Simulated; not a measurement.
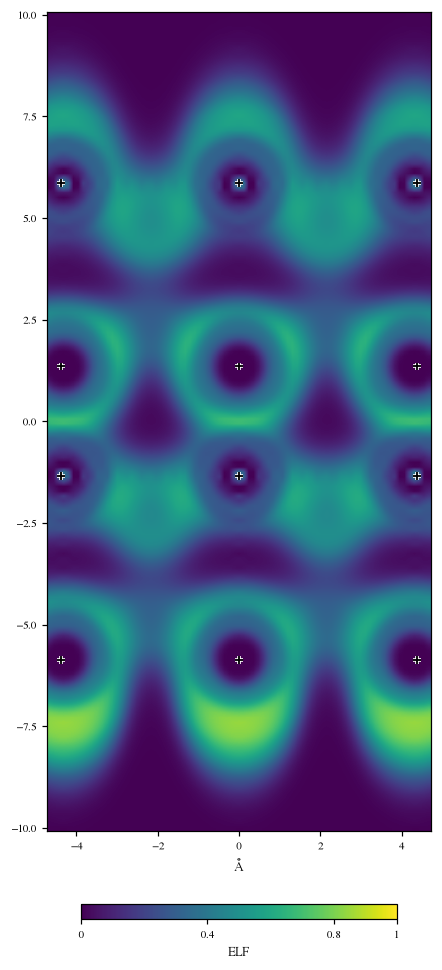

The ELF on a plane through atoms (crosses mark nuclei in the plane).

These are results of an electronic-structure code, DFT PBE, scalar-relativistic, plane waves, PAW, not measurements.

Candidates:
A. AlGaN2, a = 3.17 Å, b = 3.17 Å, c = 4.46 Å, α = 90.00°, β = 90.00°, γ = 90.00°. Space group P-4m2; a cell that goes back to a database of computed crystals (as listed there, or changed since), not necessarily the ambient phase.
B. MoP (slab), a = 3.24 Å, b = 4.55 Å, c = 25.90 Å, α = 90.00°, β = 90.00°, γ = 110.86°. Not relaxed (largest force 2.0 eV/Å); computed without spin polarisation.
C. GaSb (slab), a = 4.38 Å, b = 4.38 Å, c = 26.73 Å, α = 90.00°, β = 90.00°, γ = 120.00°. Not relaxed (largest force 0.5 eV/Å).

Which candidate gave the map?

Answer. Candidate C: GaSb on the (100) plane of the calculation cell, a cut from vacuum to vacuum, which holds Sb and Ga. Ga–Sb (2.70 Å): the ELF peaks at about 0.70 between the atoms.

Of two of the runs behind this (PBE single point; inputs of 8 to 12 atoms), the shorter needed 63 s of wall time and the longer 2.9 min, on one thread of Intel Xeon at 2.7 GHz. The hosts were shared, and the program was a development build.
